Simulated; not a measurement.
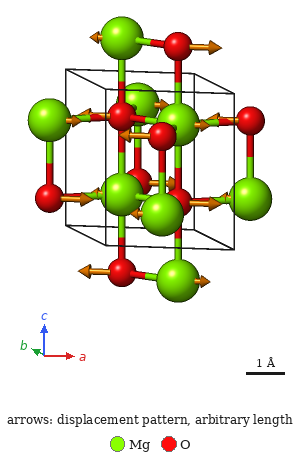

Lattice vibrations of solid MgO, at the zone centre. The optical levels lie at 286 (×2), 345, 392, 477 (×2), 485 (×2), 521 cm⁻¹. One mode is drawn. The orange arrows are the displacements of the atoms (eigenvector over the root of the mass), of arbitrary overall length and sign. Style: ball-and-stick. Shown: the cell of the calculation, slightly off an axis.

Computed with DFT PBE, scalar-relativistic, plane waves, PAW. Set-up: plane-wave cutoff 420 eV; k-point mesh 6 × 6 × 6; occupations fixed; no spin polarisation.

Frequencies are those without the non-analytic (LO–TO) term.

To which level does it belong?

The level at 485 cm⁻¹. This is the E₂g mode (doubly degenerate; one member of the set is drawn), optical level 5 of 6, counted from below, Raman-active by symmetry. All motion is along a; atoms of one kind move against one another, with no net shift of any sublattice; it stretches short Mg–O bonds (2.03 Å); the kinetic energy is shared as O 75 %, Mg 25 %.

The PBE phonon run behind this took 2.1 min (wall time) on one thread of Arm Neoverse V2, with a peak memory of 0.55 GiB. The command was `dft run input.yaml --threads 1 --pin off --max-ram 2560MiB --backend cpu --events-out ev --progress --plain --runs-dir out`. The host was shared, so the time is rough. The program was a development build.
